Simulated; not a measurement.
# Geometry relaxation of LiMg (part 2 of 2)

Continued. System: LiMg (P-6m2, 6 atoms in the cell). Method: DFT r2SCAN, scalar-relativistic, plane waves, PAW, no spin polarisation; cutoff 500 eV, 12×12×2 k-mesh, Gaussian smearing of 0.1 eV. The structure derives from a Materials Project entry.

Geometry of the input (Å; fractional positions):
```
3.1359  0.0000  0.0000
-1.5680  2.7158  0.0000
0.0000  0.0000  15.1983
Li 0.0000  0.0000  0.6660
Li 0.6667  0.3333  0.5000
Li 0.0000  0.0000  0.3340
Mg 0.0000  0.0000  0.0000
Mg 0.6667  0.3333  0.8293
Mg 0.6667  0.3333  0.1707
```

```
basis re-selected at this cell: Δ(F+E_penalty+E_count) = -9.079e-5 eV, ΔP = -0.000 GPa vs the last step (what re-selecting the basis moved, of the pressure what is left beyond the Pulay correction that the steps carried, after the strain that the cell walked since its last selection, with what the two solves' SCF thresholds leave and, on support functions, any second-order correction that the steps lacked; it is no measure of the basis error at this ecutwfc). This SCF's stress stands 1.39e-2 GPa from its target on what of the cell is left free (relax.cell.stress_tol is 1.00e-1 GPa) and its largest allowed force component is 1.23e-2 eV/Å (relax.f_tol is 2.00e-2 eV/Å): within both
SCF converged after 5 iterations
Free energy (F): -6394.696440 eV
Harris-Foulkes:  -6394.696440 eV  (|F-HF|=1.00e-11)
Internal energy: -6394.679679 eV  (E = F + TS)
E sigma→0 (E₀):  -6394.688060 eV
Entropy (-TS):   -0.016761 eV (-2.793 meV/atom)
Fermi energy:    3.355416 eV
--- Per-component energies (eV) ---
  E_band       = -1442.138243
  E_kinetic    = 286.497789
  E_local      = -8201.305546  (includes V_loc(G=0)·N_el)
  E_nonlocal   = 187.732184
  E_hartree    = 3304.261129
  E_xc         = -108.067409
  E_vxc        = -156.144698  (∫ρ·V_xc dr)
  E_paw        = -954.167678  (= ΣΔE_a)
  E_vpaw       = -177.450533  (= ΣTr[D̂ρ^β])
  E_aug_tail   = -0.000311  (compensation charges beyond the density's cutoff)
  E_vtau       = 10.010630  (kinetic-family band-sum trace: ∫τ·v_τ [+ j·A + Jᵃ·Aᵃ] dr)
  E_ewald      = -909.551214
  E_core_change = -0.078624  (= ΣΔE_core)
  E_smearing   = -0.016761  (= −TS)
  E_closure    = 0.000000  (closes the sum)
  Σ components = -6394.696440   (vs F -6394.696440, Δ=0.00e0)
--- Forces (eV/Å), atoms counted from 1 ---
  atom   1  Li    -0.00000000     0.00000000     0.01228744
  atom   2  Li     0.00000000    -0.00000000     0.00000000
  atom   3  Li    -0.00000000     0.00000000    -0.01228744
  atom   4  Mg     0.00000000    -0.00000000     0.00000000
  atom   5  Mg    -0.00000000     0.00000000    -0.00622378
  atom   6  Mg    -0.00000000     0.00000000     0.00622378
  max |Σ_I F_I| component: 1.50e-17 eV/Å
--- Stress (GPa, compression-positive) ---
       -0.013910       0.000000       0.000000
       -0.000000      -0.013910       0.000000
        0.000000       0.000000      -0.009330
  P = ⅓ Tr σ = -0.0124 GPa (-0.124 kbar)
--- Band table (eV; the first three rows and the last of 38) ---
  k-point 0: bands = ["-75.4895", "-75.4894", "-75.4705", "-44.7162", "-44.6112", "-44.6109", "-40.5957", "-40.5899", "-40.5703", "-40.5703", "-40.5701", "-40.5701", "-40.5625", "-40.5526", "-40.5526", "-3.6371", "-2.4935", "-0.8979", "0.4268", "0.7345", "2.7400", "4.2179", "7.7662", "8.4247", "13.0989", "13.6733"]
  k-point 1: bands = ["-75.4895", "-75.4894", "-75.4705", "-44.7162", "-44.6112", "-44.6109", "-40.5957", "-40.5899", "-40.5703", "-40.5703", "-40.5701", "-40.5701", "-40.5625", "-40.5526", "-40.5526", "-3.6368", "-2.4981", "-0.8164", "-0.0033", "1.5897", "1.9165", "4.9787", "6.4739", "10.4483", "10.7625", "15.6770"]
  k-point 2: bands = ["-75.4893", "-75.4893", "-75.4703", "-44.7155", "-44.6106", "-44.6103", "-40.5952", "-40.5897", "-40.5724", "-40.5723", "-40.5708", "-40.5706", "-40.5622", "-40.5546", "-40.5531", "-3.4868", "-2.3464", "-0.7624", "0.5530", "0.8596", "2.8805", "4.3332", "7.8800", "8.4989", "13.0112", "13.6287"]
  k-point 37: bands = ["-75.4866", "-75.4866", "-75.4678", "-44.7054", "-44.6006", "-44.6006", "-40.5933", "-40.5923", "-40.5916", "-40.5916", "-40.5888", "-40.5855", "-40.5736", "-40.5710", "-40.5622", "3.0738", "3.2667", "3.3921", "3.8895", "3.9588", "4.8347", "5.1257", "5.2843", "5.4337", "5.7319", "6.5866"]
--- Relaxed structure (2 steps of the walk, 2 accepted, 1 SCFs on fresh bases) ---
  F+E_penalty+E_count = -6394.69644030 eV   max|allowed force component| = 1.229e-2 eV/Å   (the final SCF, on the basis selected at the relaxed cell)
  cell:  # Å, volume = 130.2698 Å³
    - [3.142034494238926, 0.0, 0.0]
    - [-1.571017247119463, 2.7210816915779006, 0.0]
    - [0.0, 0.0, 15.236712449406767]
  atoms:
    - { symbol: Li, position: [-9.251858607474687e-18, -1.8503717008154222e-17, 0.6645863273700252] }
    - { symbol: Li, position: [0.6666666666666666, 0.3333333333333333, 0.49999999999999994] }
    - { symbol: Li, position: [-9.251858607474687e-18, -1.8503717008154222e-17, 0.33541367262997457] }
    - { symbol: Mg, position: [-9.251858607474686e-18, -1.8503717008154222e-17, 0.0] }
    - { symbol: Mg, position: [0.6666666666666666, 0.3333333333333333, 0.8284598541947136] }
    - { symbol: Mg, position: [0.6666666666666666, 0.3333333333333333, 0.1715401458052864] }
```

Trajectory as extended XYZ (Å, eV, eV/Å), 3 frames, from step=1 to step=3
```
6
Lattice="3.1359 0.0000 0.0000 -1.5680 2.7158 0.0000 0.0000 0.0000 15.1983" Properties=species:S:1:pos:R:3:forces:R:3 step=1 energy=-6394.69549 pressure_GPa=0.22
Li    0.0000    0.0000   10.1220    0.0000   0.0000  -0.0176
Li    1.5680    0.9053    7.5992    0.0000   0.0000   0.0000
Li    0.0000    0.0000    5.0763    0.0000   0.0000   0.0176
Mg    0.0000    0.0000    0.0000    0.0000   0.0000   0.0000
Mg    1.5680    0.9053   12.6033    0.0000   0.0000  -0.0177
Mg    1.5680    0.9053    2.5950    0.0000   0.0000   0.0177
6
Lattice="3.1420 0.0000 0.0000 -1.5710 2.7211 0.0000 0.0000 0.0000 15.2367" Properties=species:S:1:pos:R:3:forces:R:3 step=2 energy=-6394.69635 pressure_GPa=-0.01
Li    0.0000    0.0000   10.1261    0.0000   0.0000   0.0122
Li    1.5710    0.9070    7.6184    0.0000   0.0000   0.0000
Li    0.0000    0.0000    5.1106    0.0000   0.0000  -0.0122
Mg    0.0000    0.0000    0.0000    0.0000   0.0000   0.0000
Mg    1.5710    0.9070   12.6230    0.0000   0.0000  -0.0062
Mg    1.5710    0.9070    2.6137    0.0000   0.0000   0.0062
6
Lattice="3.1420 0.0000 0.0000 -1.5710 2.7211 0.0000 0.0000 0.0000 15.2367" Properties=species:S:1:pos:R:3:forces:R:3 step=3 energy=-6394.69644 pressure_GPa=-0.01
Li    0.0000    0.0000   10.1261    0.0000   0.0000   0.0123
Li    1.5710    0.9070    7.6184    0.0000   0.0000   0.0000
Li    0.0000    0.0000    5.1106    0.0000   0.0000  -0.0123
Mg    0.0000    0.0000    0.0000    0.0000   0.0000   0.0000
Mg    1.5710    0.9070   12.6230    0.0000   0.0000  -0.0062
Mg    1.5710    0.9070    2.6137    0.0000   0.0000   0.0062
```

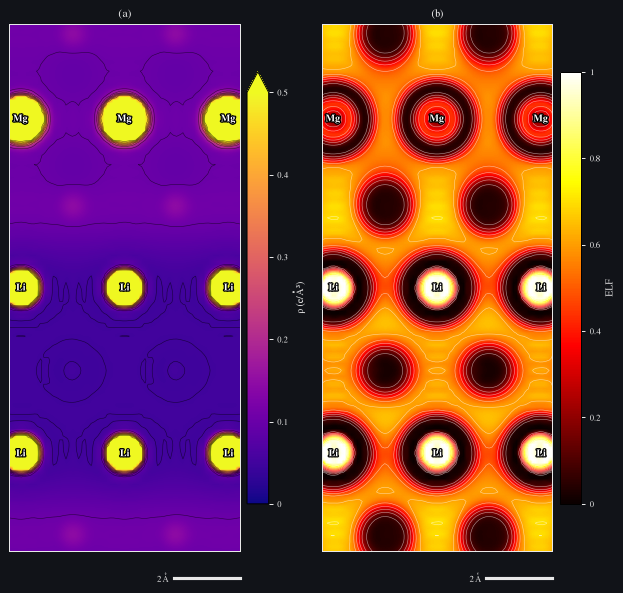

Fig. 1: (a) valence electron density; (b) ELF on the (100) plane of the conventional cell. Mg–Mg (3.14 Å): ρ at the midpoint is about 0.1 e/Å³; the ELF is about 0.55 at the midpoint, as expected for metallic bonding. Li–Li (3.14 Å): ρ is about 0.05 e/Å³ halfway, with its minimum of 0.05 e/Å³ about 2.1 Å from Li; the ELF is about 0.50 at the midpoint (metallic bonding. Away from the nuclei the density in this plane falls to 0.04 e/Å³ at its lowest. The strong features right at Li lie inside the PAW spheres (semicore, d or f shells) and say nothing about bonding. The fields are those of the smooth PAW valence density.

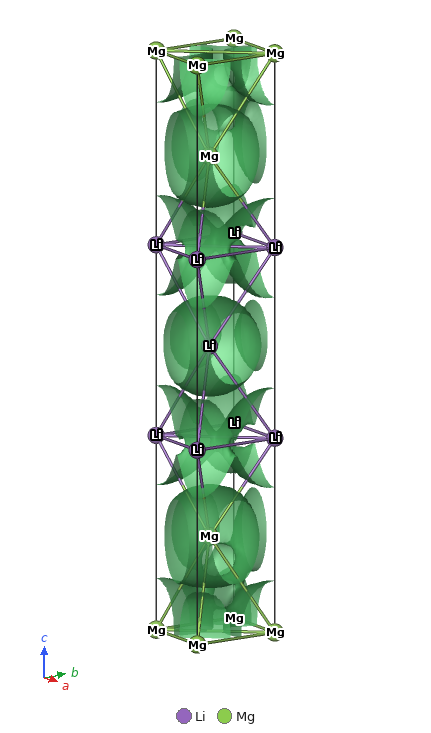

Fig. 2: Isosurface of the electron localisation function at 0.5 (green), seen slightly off an axis. Core shells and regions of very low density are left out. Sticks mark near contacts. The outline is the cell set on symmetry axes. Profiles from the grid: Li–Mg (3.09 Å): the ELF is about 0.55 at the midpoint, as expected for nearly free electrons, as in a simple metal.

Summary

```json
{"quantity": "outcome", "value": "converged"}
{"quantity": "space group (tolerance 0.01 Å)", "value": "P-6m2 (187)"}
{"quantity": "electrons treated", "value": "39"}
{"quantity": "free energy", "value": "−6394.6964 eV"}
{"quantity": "Fermi energy", "value": "3.355 eV"}
{"quantity": "gap on the k-point mesh", "value": "none (metallic)"}
{"quantity": "pressure", "value": "−0.01 GPa"}
{"quantity": "final volume", "value": "130.27 Å³"}
{"quantity": "largest force (length of the vector) at the end", "value": "0.012 eV/Å"}
{"quantity": "final cell", "value": "a = 3.142 Å, b = 3.142 Å, c = 15.237 Å, α = 90.00°, β = 90.00°, γ = 120.00°"}
{"quantity": "hardware", "value": "2 threads of Arm Neoverse V1, 24 GiB of memory available, shared host"}
{"quantity": "wall time", "value": "35 s (CPU time 69 s)"}
{"quantity": "peak memory", "value": "0.66 GiB"}
```
